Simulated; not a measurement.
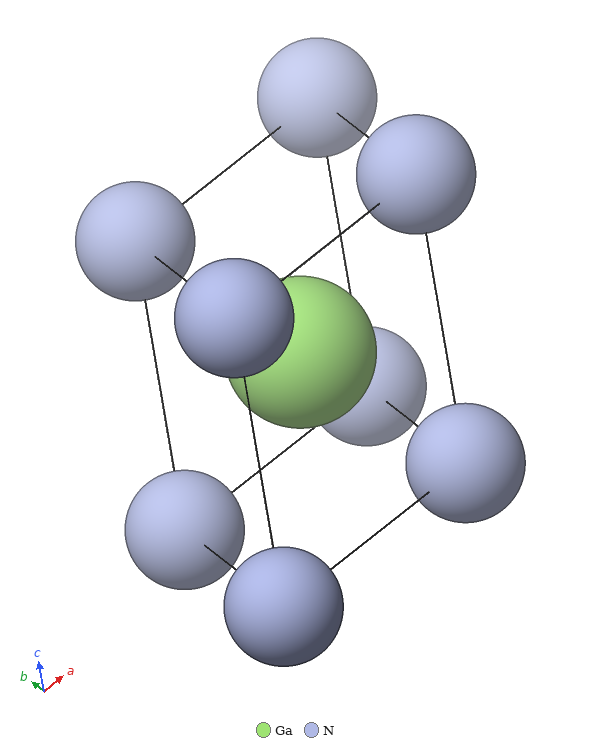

A spheres-only rendering, viewed slightly off an axis. The parallelepiped is the simulation cell.

Setup: DFT, PAW plane waves, r2SCAN; a cutoff energy of 500 eV, an 11×11×11 k-point grid, Fermi-Dirac smearing of 0.1 eV, no spin polarisation. The pressure of the cell is 68 GPa.

What charge does Bader's analysis assign to each element?

Answer. Ga +1.83 e; N -1.83 e.

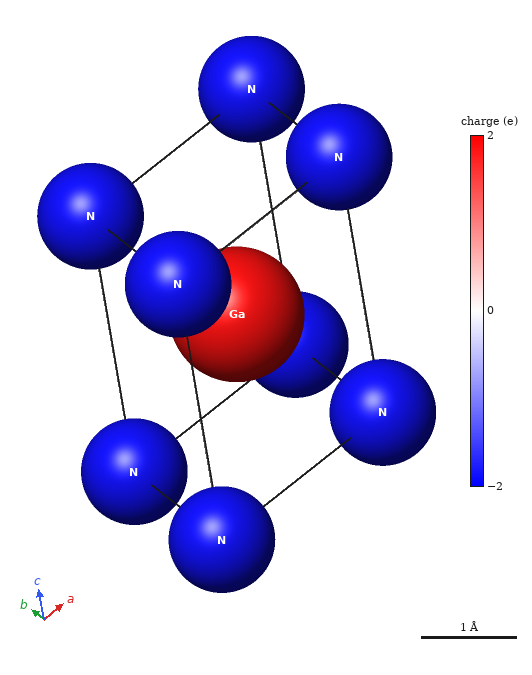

The atoms coloured by those charges.

The structure comes from a structure as deposited in the Crystallography Open Database, scaled to 98.4 % of the listed volume. The atoms were relaxed in a fixed cell with the program, DFT, PAW plane waves, r2SCAN.

At this level of theory the cell isn't at rest (compressed, at 68 GPa), so its distances can differ from those at equilibrium, the more so the softer the solid.

Time and hardware: the run behind this (2 atoms in its input) needed 16 s of wall time on 2 threads of AMD EPYC 7R43 (Zen 3), with a peak memory of 0.44 GiB. The host was shared, so the time is rough. The program was a development build.
